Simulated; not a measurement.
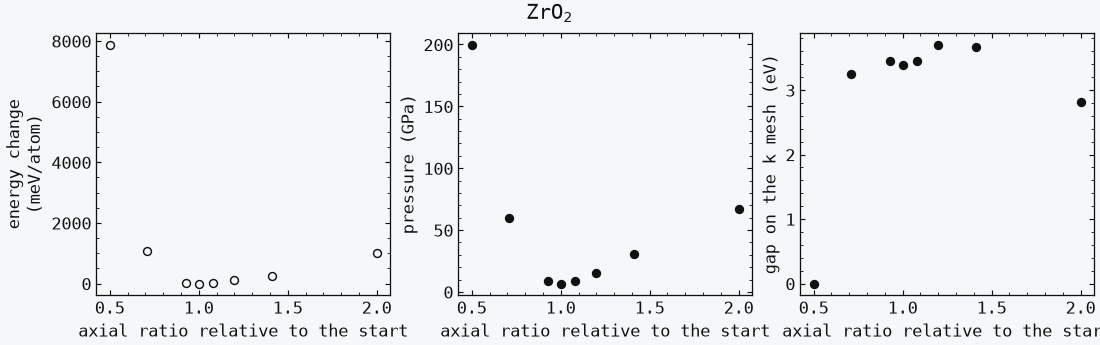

The picture above shows the energy change, pressure and gap on the k mesh against relative axial ratio for ZrO₂, space group Fm-3m (No. 225).

Starting cell:
```
CELL_PARAMETERS angstrom
0.00000 2.53500 2.53500
2.53500 0.00000 2.53500
2.53500 2.53500 0.00000
ATOMIC_POSITIONS crystal
Zr 0.00000 0.00000 0.00000
O 0.25000 0.25000 0.25000
O 0.75000 0.75000 0.75000
```

Calculation: deformation of a crystal at fixed volume, lengths along the axis scaled against those across it, fractional coordinates fixed, by plane-wave density functional theory with PAW datasets, free energies less that of the undisturbed cell, pressure positive in compression; scalar-relativistic. Level: PBE, no spin polarisation.

- wave cutoff: 420 eV
- k mesh: 8×8×8
- occupations: Gaussian
- smearing width: 0.05 eV
- k shift: (0, 0, 0) (mesh steps)
- start: as given
- path: trigonal
- axis direction: (0.5774, 0.5774, 0.5774) (Cartesian unit vector)

The points at relative axial ratio 0.60, 0.85 and 1.70 are left out of the plot. What values does the calculation give there?

```json
{"axial ratio relative to the start": "0.60", "energy change (meV/atom)": "3466", "pressure (GPa)": "143", "gap on the k mesh (eV)": "1.089"}
{"axial ratio relative to the start": "0.85", "energy change (meV/atom)": "159", "pressure (GPa)": "16", "gap on the k mesh (eV)": "3.673"}
{"axial ratio relative to the start": "1.70", "energy change (meV/atom)": "544", "pressure (GPa)": "51", "gap on the k mesh (eV)": "3.420"}
```

Keep in mind: atoms far too close at some points of the scan; gap closes along the scan on a mesh chosen for the insulator; reference crystal is not relaxed.

Timing: 11 of the runs behind this (PBE single point; inputs of 3 atoms) took 0.41 to 1 s of wall time each (median 0.71 s), on one thread of AMD EPYC 9R45 (Zen 5). Launch command: `dft run input.yaml --threads 1 --pin off --max-ram 2560MiB --backend cpu --events-out ev --progress --plain --runs-dir out`. The hosts were shared, so the times are rough. The program was a development build.
